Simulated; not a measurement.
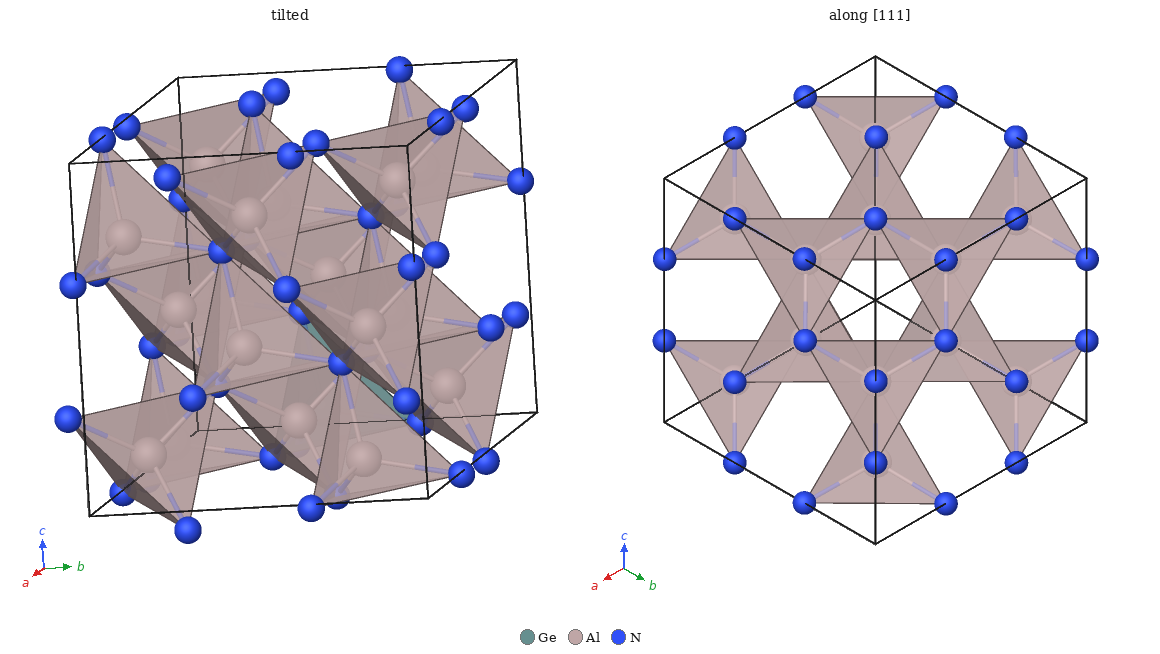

A polyhedral rendering, viewed slightly off an axis and along [111]. Atoms at the boundary of the simulation cell (the box) are drawn once for each face, edge or corner they touch. Some neighbours outside the box are added. Cell: a = 7.343 Å, b = 7.343 Å, c = 7.343 Å, α = 79.00°, β = 79.00°, γ = 79.00°.

What does the picture show?

Composition: Al17GeN18. It takes space group R3m (No. 160) on a rhombohedral (trigonal R) lattice. With Z = 1, the cell contains 17 Al, 1 Ge, 18 N. The polyhedra are AlN4 tetrahedra and GeN4 tetrahedra; they share corners. The neighbours of Ge are four N in a tetrahedral arrangement at about 1.9 Å. The neighbours of Al are four N in a tetrahedral arrangement at about 1.9 Å. Counting contacts within bonding distance, the coordination numbers are N 4. The bonds build a three-dimensional framework.

The structure was taken from a structure listed in the Materials Project, repeated into a supercell with a point defect put in. The atoms were relaxed in a fixed cell with DFT PBEsol, scalar-relativistic, plane waves, PAW.

The PBEsol relaxation behind this (36 atoms in its input) took 17 s on 8 threads of Arm Neoverse V1, with a peak memory of 0.77 GiB. Command: `dft run input.yaml --threads 8 --pin off --max-ram 16384MiB --backend cpu --events-out ev --progress --plain --runs-dir out`. The host was shared with other jobs. The program was a development build.
